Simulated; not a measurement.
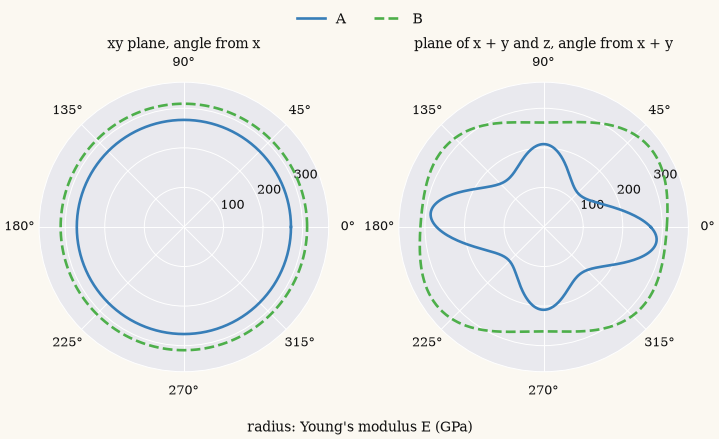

The figure compares two calculations of the directional Young's modulus. The first is for Ti₂C, space group R-3m (No. 166).

Structure:
```yaml
crystal:
  lattice:
    - [1.52670, 0.88144, 4.78289]
    - [-1.52670, 0.88144, 4.78289]
    - [0.00000, -1.76288, 4.78289]
  atoms:
    - { symbol: Ti, position: [0.24577, 0.24577, 0.24577] }
    - { symbol: Ti, position: [0.75423, 0.75423, 0.75423] }
    - { symbol: C, position: [0.50000, 0.50000, 0.50000] }
```

Method: elastic stress-strain coefficients at zero temperature from small strains of the given cell, Voigt order xx yy zz yz xz xy, Cartesian axes of the cell vectors; plane waves with PAW datasets, Γ-centred k mesh. Level: PBEsol, no spin polarisation.

wave cutoff 420 eV; k mesh 18×18×18; occupations Fermi–Dirac; smearing width 0.15 eV; ions clamped; strain amplitude 0.005.

In the second, the ions are relaxed in the strained cells instead of clamped.

Q: Which of A and B is the second calculation, and what did the change do?

A: A. The bulk modulus falls from 194.3 to 145.6 GPa (−25 %), the shear modulus falls from 128.0 to 77.9 GPa (−39 %), the least Young's modulus over all directions falls from 263.9 to 116.2 GPa (−56 %) and the largest falls from 338.8 to 305.6 GPa (−10 %).

For both, limits of the calculation: metal sensitive to the k mesh.

Time and hardware: one of the runs behind this, the PBEsol elastic-constant run (3 atoms in its input), took 2.9 min on one thread of AMD EPYC 9R45 (Zen 5), with a peak memory of 1.4 GiB. The command was `dft run input.yaml --threads 1 --pin off --max-ram 3072MiB --backend cpu --events-out ev --progress --plain --runs-dir out`. The host was shared, so the time is rough. The program was a development build.
